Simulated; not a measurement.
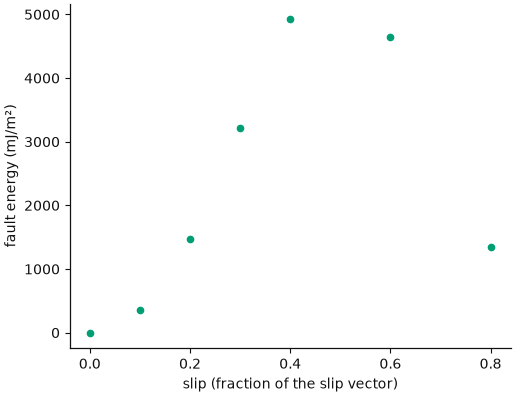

The picture above shows the fault energy against slip for BaTiO₃, space group Amm2 (No. 38).

Structure:
```xyz
15
Lattice="0.0000 2.8906 -2.9159 -3.9724 0.0000 0.0000 0.0000 8.6717 8.7477" Properties=species:S:1:pos:R:3 pbc="T T T"
Ba    0.0000   10.8412    5.1721
Ba    0.0000    5.0601   -0.6597
Ba    0.0000    7.9506    2.2562
Ti   -1.9862    2.1695   -0.5652
Ti   -1.9862    5.0601    2.3507
Ti   -1.9862    7.9506    5.2666
O    -3.9724    2.1695   -0.8015
O    -3.9724    5.0601    2.1144
O    -3.9724    7.9506    5.0303
O    -1.9862    0.7728    0.6417
O    -1.9862    3.6633    3.5576
O    -1.9862    6.5539    6.4735
O    -1.9862    3.5662    0.6417
O    -1.9862    6.4568    3.5576
O    -1.9862    9.3474    6.4735
```

How it was computed, with an electronic-structure code: rigid slide of a crystal across a plane by tilting cell vector c, one fault a cell, unrelaxed, by plane-wave density functional theory with PAW datasets, free energies less that of the undisturbed cell; scalar-relativistic. Level: PBE, no spin polarisation.

- wave cutoff: 420 eV
- k mesh: 7×7×3
- occupations: Gaussian
- smearing width: 0.05 eV
- k shift: (0, 0, 0) (mesh steps)
- start: relaxed
- height of the cut: 0 (fraction of cell vector c)
- slip vector: (1, 0) (multiples of cell vectors a and b)

From this curve and the settings, what does the calculation give for the shear traction and gap on the k mesh at the same points?

The shear traction goes from 0.00 GPa at slip 0.0 to −32.36 GPa at 0.8, not monotonically, with a high of 45.88 GPa at 0.3 and a low of −36.28 GPa at 0.6. The gap on the k mesh stays open and runs from 2.463 eV at slip 0.0 to 2.140 eV at 0.8, with its least value, 1.417 eV, at 0.4.

| slip (fraction of the slip vector) | shear traction (GPa) | gap on the k mesh (eV) |
| --- | --- | --- |
| 0.0 | 0.00 | 2.463 |
| 0.1 | 17.87 | 2.456 |
| 0.2 | 36.14 | 2.220 |
| 0.3 | 45.88 | 1.798 |
| 0.4 | 32.60 | 1.417 |
| 0.6 | −36.28 | 1.502 |
| 0.8 | −32.36 | 2.140 |

Keep in mind: odd k mesh can miss points on the zone edge.

Time and hardware: 7 of the runs behind this (PBE single point; inputs of 15 atoms) needed 46 to 72 s of wall time each (median 57 s), on 2 threads of Intel Xeon at 2.5 GHz (Skylake/Cascade Lake). Launch command: `dft run input.yaml --threads 2 --pin off --max-ram 5120MiB --backend cpu --events-out ev --progress --plain --runs-dir out`. The hosts were shared, so the times are rough. The program was a development build.
